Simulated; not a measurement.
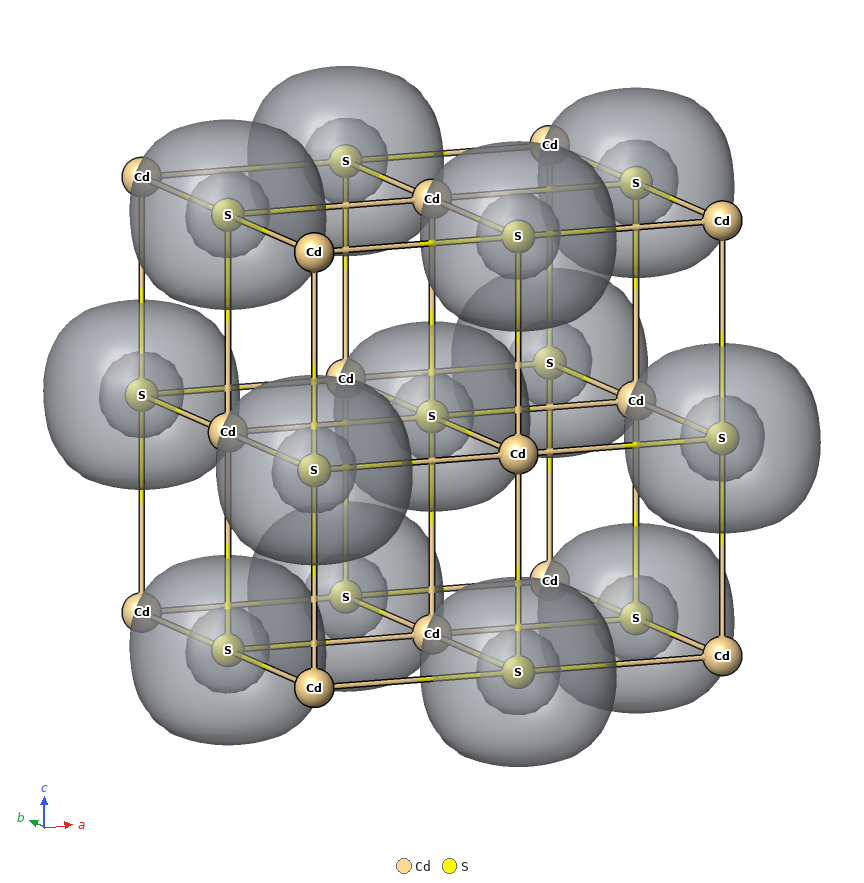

Figure 1: CdS. Isosurface of the electron localisation function at 0.65 (grey), seen slightly off an axis. Core shells and regions of very low density are left out. Sticks mark near contacts.

Space group Fm-3m; a structure from a database of computed crystals, not necessarily the ambient phase; changed on purpose from its base cell (volume × 0.88); computed pressure about 12 GPa in this cell.

Level of theory: DFT PBE, scalar-relativistic, plane waves, PAW.

Core electrons are frozen (PAW), and the valence fields are smoothed inside the atomic spheres.

Q: Identify the bonds, lone pairs and shells in this picture.

A: The ELF exceeds this value in four regions wrapped around S (the valence shell of each), counted in one cell of 8 atoms. Regions shared between cells count once. Along the contacts the grid gives the following. Cd–S (2.63 Å): the ELF peaks at about 0.85 in the valence shell of S, 0.8 Å from its nucleus, and drops to about 0.15 between the two atoms.

The PBE single point behind this (2 atoms in its input) needed 2.5 s of wall time on one thread of Arm Neoverse V2. Command: `dft run input.yaml --threads 1 --pin off --max-ram 2560MiB --backend cpu --events-out ev --progress --plain --runs-dir out`. The host was shared with other jobs. The program was a development build.
